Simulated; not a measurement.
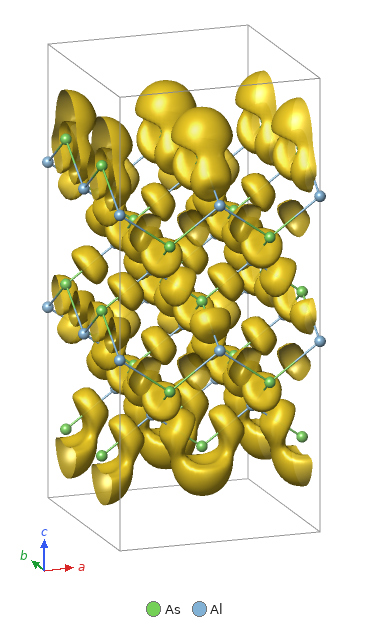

Al4As5 (slab). Isosurface of the ELF at 0.7 (yellow), seen slightly off an axis. Only the valence region is drawn (cores and ρ < 0.01 e/Å³ removed). Sticks mark near contacts.

Computed without spin polarisation.

Method: DFT PBEsol, scalar-relativistic, plane waves, PAW.

In a PAW calculation such maps are meaningful between the atoms, not at the nuclei.

Question: Where are the electrons localised?

Answer: The ELF exceeds this value in twelve regions between bonded Al–As atoms and two regions on As in which the atom's valence shell and bonds are merged, counted in one cell of 9 atoms. Counts are for one cell; the picture repeats the cell along the surface.

Values along some short contacts:
Al–As (2.46 Å): the ELF peaks at about 0.90 between the atoms.

Question: Does the calculation give a band gap?

Answer: It is metallic or semimetallic at this level of theory: no gap opens.

The PBEsol single point behind this (9 atoms in its input) took 66 s of wall time on one thread of Arm Neoverse V1, with a peak memory of 0.61 GiB. The host was shared with other jobs. The program was a development build.
